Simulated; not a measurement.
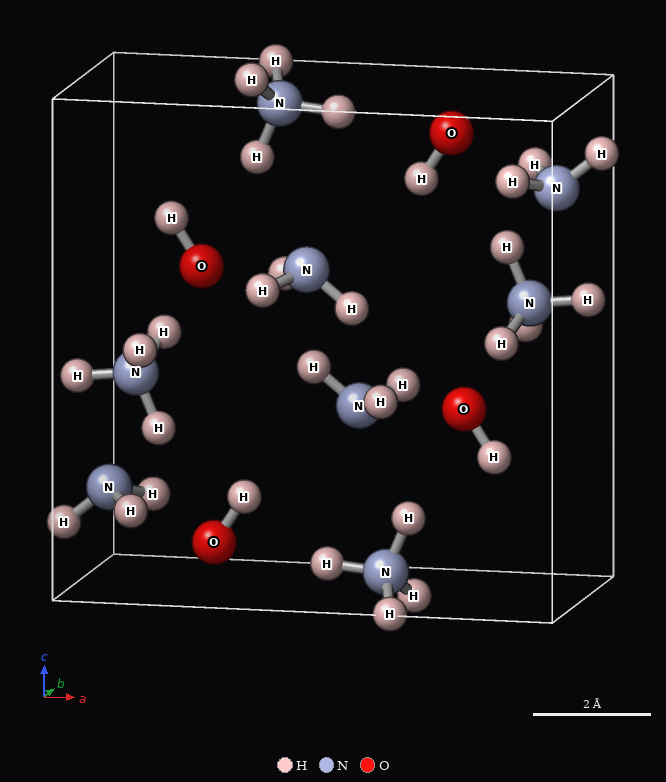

*The structure as given in the input (ball-and-stick view of the cell of the calculation, seen slightly off an axis).*

Near neighbours in the crystal (not all of them lie inside the picture): H has 1 O at 0.98 Å; H has 1 N at 1.02 to 1.09 Å; N has 4 H at 1.04 to 1.09 Å; N has 3 H at 1.02 to 1.03 Å; O has 1 H at 0.98 Å.

**Run report: H8N2O, field-gradient calculation (part 1 of 2)**

- system: H8N2O (Pnma, 44 atoms in the cell)
- method: DFT, r2SCAN, plane-wave PAW, default files, scalar-relativistic, no spin polarisation

The structure derives from a Materials Project entry. It belongs to a series of runs on one base structure; here: functional r2SCAN.

### The input
```yaml
crystal:
  lattice:
    - [8.824305, 0.0, 0.0]
    - [0.0, 4.443497, 0.0]
    - [0.0, 0.0, 8.758802]
  atoms:
    - { symbol: H, position: [0.853465, 0.25, 0.300313] }
    - { symbol: H, position: [0.831013, 0.550263, 0.498358] }
    - { symbol: H, position: [0.58753, 0.565415, 0.369641] }
    - { symbol: H, position: [0.568451, 0.25, 0.584358] }
    - { symbol: H, position: [0.58753, 0.934585, 0.369641] }
    - { symbol: H, position: [0.831013, 0.949737, 0.498358] }
    - { symbol: H, position: [0.681838, 0.25, 0.17114] }
    - { symbol: H, position: [0.019531, 0.25, 0.426195] }
    - { symbol: H, position: [0.353465, 0.25, 0.199687] }
    - { symbol: H, position: [0.181838, 0.25, 0.32886] }
    - { symbol: H, position: [0.08753, 0.565415, 0.130359] }
    - { symbol: H, position: [0.331013, 0.550263, 0.001642] }
    - { symbol: H, position: [0.068451, 0.25, 0.915642] }
    - { symbol: H, position: [0.519531, 0.25, 0.073805] }
    - { symbol: H, position: [0.331013, 0.949737, 0.001642] }
    - { symbol: H, position: [0.08753, 0.934585, 0.130359] }
    - { symbol: H, position: [0.146535, 0.75, 0.699687] }
    - { symbol: H, position: [0.168987, 0.449737, 0.501642] }
    - { symbol: H, position: [0.41247, 0.434585, 0.630359] }
    - { symbol: H, position: [0.980469, 0.75, 0.573805] }
    - { symbol: H, position: [0.168987, 0.050263, 0.501642] }
    - { symbol: H, position: [0.41247, 0.065415, 0.630359] }
    - { symbol: H, position: [0.431549, 0.75, 0.415642] }
    - { symbol: H, position: [0.318162, 0.75, 0.82886] }
    - { symbol: H, position: [0.646535, 0.75, 0.800313] }
    - { symbol: H, position: [0.668987, 0.050263, 0.998358] }
    - { symbol: H, position: [0.931549, 0.75, 0.084358] }
    - { symbol: H, position: [0.818162, 0.75, 0.67114] }
    - { symbol: H, position: [0.668987, 0.449737, 0.998358] }
    - { symbol: H, position: [0.480469, 0.75, 0.926195] }
    - { symbol: H, position: [0.91247, 0.065415, 0.869641] }
    - { symbol: H, position: [0.91247, 0.434585, 0.869641] }
    - { symbol: "N", position: [0.636358, 0.25, 0.062179] }
    - { symbol: "N", position: [0.136358, 0.25, 0.437821] }
    - { symbol: "N", position: [0.363642, 0.75, 0.937821] }
    - { symbol: "N", position: [0.863642, 0.75, 0.562179] }
    - { symbol: "N", position: [0.478, 0.25, 0.657637] }
    - { symbol: "N", position: [0.978, 0.25, 0.842363] }
    - { symbol: "N", position: [0.522, 0.75, 0.342363] }
    - { symbol: "N", position: [0.022, 0.75, 0.157637] }
    - { symbol: O, position: [0.793088, 0.25, 0.393869] }
    - { symbol: O, position: [0.293088, 0.25, 0.106131] }
    - { symbol: O, position: [0.206912, 0.75, 0.606131] }
    - { symbol: O, position: [0.706912, 0.75, 0.893869] }
kpoints:
  mp_grid: { grid: [3, 5, 3] }
scf:
  occupations: { method: fermi_dirac, width: 0.02 }
hamiltonian:
  xc: r2scan
  pseudopotentials: { kind: paw }
output:
  forces: true
  stress: true
  populations: true
  efg:
    quadrupole_moments_barn: { H: 0.00285783, "N": 0.02044, O: -0.02558 }
    contact_densities: true
```

Machine: 1 thread of Intel Xeon @ 2.90GHz (Ice Lake), 176 GiB of memory available, shared host.

Command:
```bash
dft run input.yaml --threads 1 --pin off --max-ram 2560MiB --backend cpu --events-out ev --progress --plain --runs-dir out
```

### Log
```
Engine: dft, x86_64-unknown-linux-gnu
Pseudopotentials: kind: paw
Pseudopotential: H, paw, valence charge 1, recommended cutoff 500 eV (meta_gga), H.paw
Pseudopotential: N, paw, valence charge 5, recommended cutoff 500 eV (meta_gga), N.paw
Pseudopotential: O, paw, valence charge 6, recommended cutoff 500 eV (meta_gga), O.paw
Functional definition: r2SCAN
  parameter k0 = 0.174
  parameter k1 = 0.065
  parameter a1 = 4.9479
  exchange = r2scan_x(k0 = k0, k1 = k1, a1 = a1)
  correlation = r2scan_c
Crystal: 44 atoms, lattice volume = 343.439 Å³
Basis set: ecut = 500 eV, 8663 PW (Γ), exchange–correlation on 288×144×256 points (64 copies of the dense FFT grid, shifted against one another)
Bands: 92, of which v1, the nominal top of the filled ones, is band 48 counted from 1 (47 counted from 0)
Symmetry: 8 space group operations
Space group: Pnma (ITA 62), of the structure as read, at distance tolerance 7.0e-5 Å
k-points: 12 of 45
Non-local potential: H, projectors of the file, l = 0: 2, l = 1: 1
Non-local potential: N, projectors of the file, l = 0: 2, l = 1: 2, l = 2: 1
Non-local potential: O, projectors of the file, l = 0: 2, l = 1: 2, l = 2: 1
PAW form: soft (Blöchl's): semilocal exchange-correlation on the pseudo side does not see the compensation charge
PAW frozen core: N, regenerated for the run's functional (the file was generated under x = pbe(κ = 0.804, μ = 0.2195149727645171), c = pbe(β = 0.06672455060314922))
PAW frozen core: O, regenerated for the run's functional (the file was generated under x = pbe(κ = 0.804, μ = 0.2195149727645171), c = pbe(β = 0.06672455060314922))
PAW one-centre angular grid: H, 302 points (default); XC on 160 Gauss nodes
PAW one-centre angular grid: N, 302 points (default); XC on 160 Gauss nodes
PAW one-centre angular grid: O, 302 points (default); XC on 160 Gauss nodes
Initial density: superposition of atomic densities (neutral atoms: chi_scale 0, normalization atom), corrected by the library's trained network
Initial wavefunctions: pseudopotential atomic-orbital guess
Functional: x = r2scan, c = r2scan; τ floored in thin density (d = 2e-4 eV/Å³)
SCF iter   1: F=—  HF=-5874.923430 eV  |F-HF|=—  |Δ(HF+E_count)|=         —  Δρ=5.01e-3  dr2=5.21e-2  dr2_τ=2.13e0  ethr=1.77e-3  ⟨swp⟩=6.0  Hψ=5247  notcnv=0  defer=196
preconditioner: auto → Resta (q_TF=auto, 2.206 Å⁻¹)  ε∞=2.2  [insulator: Δε(μ)=4.354 eV  Ē_g=18.165 eV  σ=0.020 eV  W_gap=1.00  n_scr=70 (ndim 8)  ℏωp=19.6 eV  f_vac=0.110  D(μ)=0.00/eV (n_scr^D=0)  ε∞_Penn≈2.2]
SCF iter   2: F=—  HF=-5874.103122 eV  |F-HF|=—  |Δ(HF+E_count)|=   8.20e-1  Δρ=3.34e-3  dr2=1.60e-2  dr2_τ=1.43e-3  ethr=5.43e-5  ⟨swp⟩=3.0  Hψ=1980  notcnv=0  defer=462
SCF iter   3: F=—  HF=-5874.093888 eV  |F-HF|=—  |Δ(HF+E_count)|=   9.23e-3  Δρ=1.29e-3  dr2=5.73e-3  dr2_τ=1.04e-3  ethr=1.67e-5  ⟨swp⟩=2.0  Hψ=1192  notcnv=0  defer=462
SCF iter   4: F=—  HF=-5874.092733 eV  |F-HF|=—  |Δ(HF+E_count)|=   1.16e-3  Δρ=3.29e-4  dr2=2.51e-4  dr2_τ=3.64e-5  ethr=5.97e-6  ⟨swp⟩=2.0  Hψ=1187  notcnv=0  defer=462
SCF iter   5: F=—  HF=-5874.092801 eV  |F-HF|=—  |Δ(HF+E_count)|=   6.85e-5  Δρ=1.12e-4  dr2=2.88e-5  dr2_τ=2.86e-6  ethr=2.61e-7  ⟨swp⟩=2.0  Hψ=1217  notcnv=0  defer=462
SCF iter   6: F=—  HF=-5874.093075 eV  |F-HF|=—  |Δ(HF+E_count)|=   2.74e-4  Δρ=6.38e-5  dr2=1.29e-5  dr2_τ=1.45e-6  ethr=3.00e-8  ⟨swp⟩=3.0  Hψ=1669  notcnv=0  defer=462
SCF iter   7: F=—  HF=-5874.093075 eV  |F-HF|=—  |Δ(HF+E_count)|=   2.75e-7  Δρ=9.68e-6  dr2=3.19e-7  dr2_τ=3.51e-8  ethr=1.34e-8  ⟨swp⟩=2.2  Hψ=1180  notcnv=0  defer=462
SCF iter   8: F=—  HF=-5874.093075 eV  |F-HF|=—  |Δ(HF+E_count)|=   2.52e-7  Δρ=7.88e-6  dr2=1.58e-7  dr2_τ=1.46e-8  ethr=1.04e-10  ⟨swp⟩=14.2  Hψ=7387  notcnv=0
SCF iter   9: F=-5874.093075 eV  HF=-5874.093075 eV  |F-HF|=2.69e-9  |Δ(HF+E_count)|=   1.18e-8  Δρ=1.04e-6  dr2=4.05e-9  dr2_τ=3.74e-10  ethr=1.04e-10  ⟨swp⟩=4.0  Hψ=2718  notcnv=0
SCF 1 converged in 9 iterations: F = -5874.093075 eV  dr2 = 4.05e-9
  greatest PAW one-centre occupation: 0.870 electrons in one spin orbital (limit 2), on the O atom at site 43 (counted from 0), in its partial waves of l = 0
SCF converged after 9 iterations
Free energy (F): -5874.093075 eV
Harris-Foulkes:  -5874.093075 eV  (|F-HF|=2.69e-9)
Internal energy: -5874.093075 eV  (E = F + TS)
E sigma→0 (E₀):  -5874.093075 eV
Fermi energy:    0.915551 eV
--- Per-component energies (eV) ---
  E_band       = -829.488741
  E_kinetic    = 2196.936228
  E_local      = -5543.433514  (includes V_loc(G=0)·N_el)
  E_nonlocal   = 605.254296
  E_hartree    = 1828.010889
  E_xc         = -1051.813201
  E_vxc        = -1509.275213  (∫ρ·V_xc dr)
  E_paw        = -1692.761263  (= ΣΔE_a)
  E_vpaw       = -333.094476  (= ΣTr[D̂ρ^β])
  E_aug_tail   = -0.009910  (compensation charges beyond the density's cutoff)
  E_vtau       = 98.109940  (kinetic-family band-sum trace: ∫τ·v_τ [+ j·A + Jᵃ·Aᵃ] dr)
  E_ewald      = -2215.912319
  E_core_change = -0.364280  (= ΣΔE_core)
  E_smearing   = -0.000000  (= −TS)
  E_closure    = 0.000000  (closes the sum)
  Σ components = -5874.093075   (vs F -5874.093075, Δ=0.00e0)
--- Forces (eV/Å), atoms counted from 1 ---
  atom   1  H     -0.39333879     0.00000000     0.60503819
  atom   2  H      0.14571452     0.39423947     0.15634693
  atom   3  H     -0.21929955     0.46103529    -0.11249638
  atom   4  H     -0.30761792    -0.00000000     0.21862214
  atom   5  H     -0.21929955    -0.46103529    -0.11249638
  atom   6  H      0.14571452    -0.39423947     0.15634693
  atom   7  H     -0.19572854    -0.00000000    -0.44180421
  atom   8  H      0.30636062     0.00000000     0.10451942
  atom   9  H     -0.39333879     0.00000000    -0.60503819
  atom  10  H     -0.19572854     0.00000000     0.44180421
  atom  11  H     -0.21929955     0.46103529     0.11249638
  atom  12  H      0.14571452     0.39423947    -0.15634693
  atom  13  H     -0.30761792    -0.00000000    -0.21862214
  atom  14  H      0.30636062     0.00000000    -0.10451942
  atom  15  H      0.14571452    -0.39423947    -0.15634693
  atom  16  H     -0.21929955    -0.46103529     0.11249638
  atom  17  H      0.39333879    -0.00000000    -0.60503819
  atom  18  H     -0.14571452    -0.39423947    -0.15634693
  atom  19  H      0.21929955    -0.46103529     0.11249638
  atom  20  H     -0.30636062    -0.00000000    -0.10451942
  atom  21  H     -0.14571452     0.39423947    -0.15634693
  atom  22  H      0.21929955     0.46103529     0.11249638
  atom  23  H      0.30761792     0.00000000    -0.21862214
  atom  24  H      0.19572854     0.00000000     0.44180421
  atom  25  H      0.39333879    -0.00000000     0.60503819
  atom  26  H     -0.14571452     0.39423947     0.15634693
  atom  27  H      0.30761792     0.00000000     0.21862214
  atom  28  H      0.19572854    -0.00000000    -0.44180421
  atom  29  H     -0.14571452    -0.39423947     0.15634693
  atom  30  H     -0.30636062    -0.00000000     0.10451942
  atom  31  H      0.21929955     0.46103529    -0.11249638
  atom  32  H      0.21929955    -0.46103529    -0.11249638
  atom  33  N      0.20662725     0.00000000    -0.15488157
  atom  34  N      0.20662725     0.00000000     0.15488157
  atom  35  N     -0.20662725    -0.00000000     0.15488157
  atom  36  N     -0.20662725    -0.00000000    -0.15488157
  atom  37  N     -0.22906995    -0.00000000    -0.36845775
  atom  38  N     -0.22906995    -0.00000000     0.36845775
  atom  39  N      0.22906995     0.00000000     0.36845775
  atom  40  N      0.22906995     0.00000000    -0.36845775
  atom  41  O      0.29613212     0.00000000    -0.35598013
  atom  42  O      0.29613212    -0.00000000     0.35598013
  atom  43  O     -0.29613212    -0.00000000     0.35598013
  atom  44  O     -0.29613212     0.00000000    -0.35598013
  max |Σ_I F_I| component: 2.23e-16 eV/Å
--- Stress (GPa, compression-positive) ---
       -2.712497      -0.000000       0.000000
       -0.000000      -3.885581       0.000000
        0.000000       0.000000      -4.113499
  P = ⅓ Tr σ = -3.5705 GPa (-35.705 kbar)
```

Cost: the run behind this (44 atoms in its input) took 56 s of wall time on one thread of Intel Xeon Platinum 8375C (Ice Lake). The machine was shared, so the time is rough. The program was a development build.
